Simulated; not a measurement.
System: NaTl, space group Fd-3m (No. 227).

Starting cell:
```
CELL_PARAMETERS angstrom
0.00000 3.73530 3.73530
3.73530 0.00000 3.73530
3.73530 3.73530 0.00000
ATOMIC_POSITIONS crystal
Na 0.50000 0.50000 0.50000
Na 0.75000 0.75000 0.75000
Tl 0.00000 0.00000 0.00000
Tl 0.25000 0.25000 0.25000
```

Computed with an electronic-structure code: periodic Kohn-Sham DFT of a crystal at fixed atoms, scaled to the stated factor times the given cell; pressure positive in compression. Level: PBEsol, no spin-orbit coupling.

```
       setting            value
        method  frozen-core PAW
    relativity           scalar
        k mesh         10×10×10
   occupations      Fermi–Dirac
smearing width          0.05 eV
   wave cutoff           420 eV
       PAW set           soft_2
```

V(given) is 26.06 Å³/atom.

What does the calculation give for the pressure against V/V(given)? The V/V(given) takes the values 0.94, 0.98, 1.00, 1.01, 1.04.

The pressure falls from 1.769 GPa at V/V(given) 0.94 to −0.723 GPa at 1.04, and changes sign near 1.00. The volume at zero pressure from a fit of the pressures is 26.2 Å³/atom. The bulk modulus from that fit is 22.7 GPa.

```csv
V/V(given),pressure (GPa)
0.94,1.769
0.98,0.588
1.00,0.097
1.01,-0.127
1.04,-0.723
```

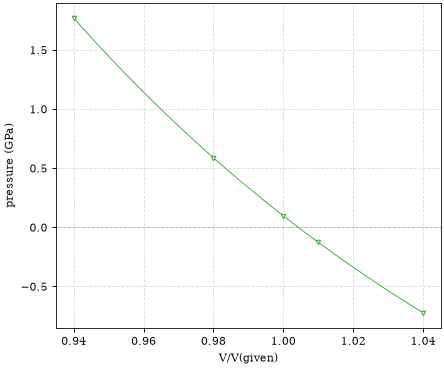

Caveats: PAW files made with PBE; no spin-orbit coupling on heavy atoms.

Run times: 5 timed runs behind this (inputs of 4 atoms) needed 8.6 to 36 s of wall time each (median 11 s), on one thread of Arm Neoverse V1. Launch command: `dft run input.yaml --threads 1 --pin off --max-ram 4096MiB --backend cpu --events-out ev --progress --plain --runs-dir out`. The hosts were shared with other jobs. The program was a development build.
